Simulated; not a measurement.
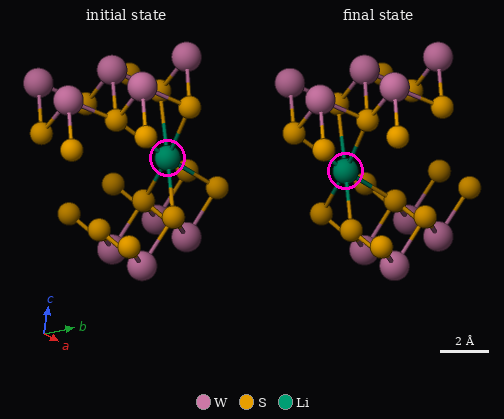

The two relaxed end points of a path for a defect cell of composition LiW₄S₈ (cell charge +1) (13 atoms in the cell). The picture is a ball-and-stick view of the atoms within 5.2 Å of the middle of the path, seen slightly off an axis. The moving atom is ringed, with any periodic copies. Bonds to atoms that aren't drawn are left out.

Theory: DFT PBE, scalar-relativistic, plane waves, PAW.

The input:
```yaml
crystal:
  lattice:
    - [3.187747423, 5.5213404984, 0.0]
    - [6.375494846, 0.0, 0.0]
    - [3.187747423, 1.8404468328, -7.4744429926]
  atoms:
    - { symbol: W, position: [0.0022163314, 0.0022474866, 0.9945686156] }
    - { symbol: W, position: [0.0028519443, 0.4995477262, 0.9993163416] }
    - { symbol: W, position: [0.4995487868, 0.0028670144, 0.9992786544] }
    - { symbol: W, position: [0.4995503818, 0.4995697171, 0.9992902611] }
    - { symbol: S, position: [0.4044212471, 0.4044495391, 0.7879492132] }
    - { symbol: S, position: [0.4075297269, 0.9029866692, 0.7877442783] }
    - { symbol: S, position: [0.903014589, 0.4074962425, 0.7877786145] }
    - { symbol: S, position: [0.9030190204, 0.9029641283, 0.7877753869] }
    - { symbol: S, position: [0.2636013056, 0.2635730136, 0.2105191455] }
    - { symbol: S, position: [0.2630914293, 0.7652559487, 0.2076973556] }
    - { symbol: S, position: [0.7651640965, 0.2631583198, 0.2077082778] }
    - { symbol: S, position: [0.7651585795, 0.7652662623, 0.2076949899] }
    - { symbol: Li, position: [0.8418660697, 0.8433919736, 0.4727830989] }
total_charge: 1
basis:
  ecutwfc: 420
  xc_grid: 2
kpoints:
  mp_grid: { grid: [3, 3, 3], shift: [0.0, 0.0, 0.0] }
hamiltonian:
  xc: pbe
scf:
  occupations: { method: gaussian, width: 0.02 }
output:
  forces: true
neb:
  images: 3
  f_tol: 0.05
  max_iterations: 70
  order_check: false
  final_atoms:
    - { symbol: W, position: [0.0028519443, -0.0004522738, 0.9993163416] }
    - { symbol: W, position: [0.0022163314, 0.5022474866, 0.9945686156] }
    - { symbol: W, position: [0.4995503818, -0.0004302829, 0.9992902611] }
    - { symbol: W, position: [0.4995487868, 0.5028670144, 0.9992786544] }
    - { symbol: S, position: [0.4075297269, 0.4029866692, 0.7877442783] }
    - { symbol: S, position: [0.4044212471, 0.9044495391, 0.7879492132] }
    - { symbol: S, position: [0.9030190204, 0.4029641283, 0.7877753869] }
    - { symbol: S, position: [0.903014589, 0.9074962425, 0.7877786145] }
    - { symbol: S, position: [0.2630914293, 0.2652559487, 0.2076973556] }
    - { symbol: S, position: [0.2636013056, 0.7635730136, 0.2105191455] }
    - { symbol: S, position: [0.7651585795, 0.2652662623, 0.2076949899] }
    - { symbol: S, position: [0.7651640965, 0.7631583198, 0.2077082778] }
    - { symbol: Li, position: [0.8418660697, 0.3433919736, 0.4727830989] }
```

Run as
```bash
dft run input.yaml --threads 4 --pin off --max-ram 8192MiB --backend cpu --events-out ev --progress --plain --runs-dir out
```

> What barrier does the band find between them, and by what path?

The two ends have the same energy, and the highest point, image 2, lies 0.109 eV above the start. The Li atom travels furthest, 3.19 Å from end to end, along −b, on a path that bends up to 0.17 Å away from the straight line. At the highest image its nearest neighbour (S) is 2.38 Å away, against 2.70 Å at the start, and the surrounding atoms stand up to 0.04 Å off the mean of their end positions. The band converged in 4 iterations, with a climbing image at the top.

Energies of the converged images:

| image | path (Å) | E (eV) |
| --- | --- | --- |
| 0 | 0.00 | 0.000 |
| 1 | 0.78 | 0.042 |
| 2 | 1.55 | 0.109 |
| 3 | 2.33 | 0.042 |
| 4 | 3.11 | 0.000 |

The geometry at the top of the path:

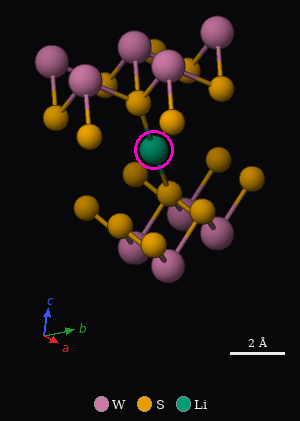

Limits of the set-up: the periodic images lie only 6.4 Å apart, so the values are limited by the cell's size; the cell is charged, on a uniform background, and energies carry no finite-size correction.

Cost: 2.1 min on 4 threads of Arm Neoverse V1, on a shared host, peak memory 1.4 GiB.
